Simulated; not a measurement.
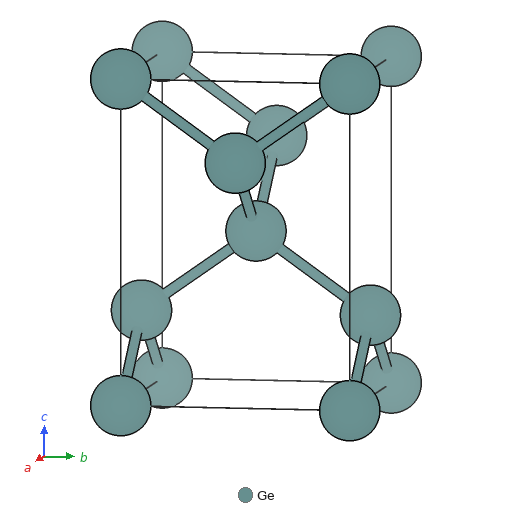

System: Ge, space group Fd-3m (No. 227). The picture shows the cell.

Structure:
```
CELL_PARAMETERS angstrom
2.83743 2.83743 0.00000
-2.83743 2.83743 0.00000
0.00000 0.00000 5.67485
ATOMIC_POSITIONS crystal
Ge 0.50000 0.50000 0.50000
Ge 0.50000 0.00000 0.25000
Ge 0.00000 0.00000 0.00000
Ge 0.00000 0.50000 0.75000
```

One of the inputs:
```
crystal:
  lattice:
    - [2.8374271074, 2.8374271074, 0.0]
    - [-2.8374271074, 2.8374271074, 0.0]
    - [0.0, 0.0, 5.6748542148]
  atoms:
    - { symbol: Ge, position: [0.5, 0.5, 0.5] }
    - { symbol: Ge, position: [0.5, 0.0, 0.25] }
    - { symbol: Ge, position: [0.0, 0.0, 0.0] }
    - { symbol: Ge, position: [0.0, 0.5, 0.75] }
basis:
  ecutwfc: 420
kpoints:
  mp_grid: { grid: [14, 14, 10] }
hamiltonian:
  xc: pbesol
scf:
  occupations: { method: gaussian, width: 0.1 }
output:
  forces: true
  stress: true
  eigenvalues: true
```

Command:
```bash
dft run input.yaml --threads 1 --pin off --max-ram 2560MiB --backend cpu --events-out ev --progress --plain --runs-dir out
```

Calculation: energy, stress and cell of a relaxed crystal along a series of strains, atoms and what the cell freedom names relaxed within the symmetry; plane waves with PAW datasets, Γ-centred k mesh; energies extrapolated to zero smearing. Level: PBEsol, no spin polarisation.

| setting | value |
| --- | --- |
| wave cutoff | 420 eV |
| k mesh | 14×14×10 |
| occupations | Gaussian |
| smearing width | 0.1 eV |
| strain kind | biaxial in the ab plane |
| cell freedom | length and tilt of c free |

What does the calculation give for the energy change against strain? The strain takes the values −6, −4, −2, 0, 2, 4, 6 %.

The energy rises on both sides of the starting structure, which is therefore the lowest of these points. The energy change is 74.95 meV/atom at strain −6 % and 53.96 meV/atom at 6 %; the lowest computed point is at strain 0 % (0.00 meV/atom), in a single well.

```
strain (%)  energy change (meV/atom)
        -6                     74.95
        -4                     31.98
        -2                      7.69
         0                      0.00
         2                      6.68
         4                     25.34
         6                     53.96
```

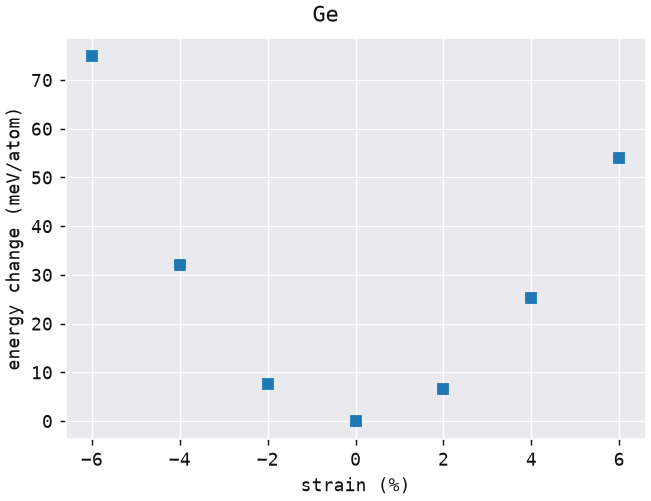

Keep in mind: a crossing between the sampled k points may be missed; the gap is small or closes, and spin-orbit coupling could change it.

Wall times with 4 atoms in the input: PBEsol single point, 33 s on one thread of Arm Neoverse V2; PBEsol cell relaxation (6 runs), 1.8 to 2.4 min each on one thread of Intel Xeon Platinum 8259CL (Skylake/Cascade Lake). The times give a sense of scale, and aren't a controlled comparison. The hosts were shared, so the times are rough. The program was a development build.
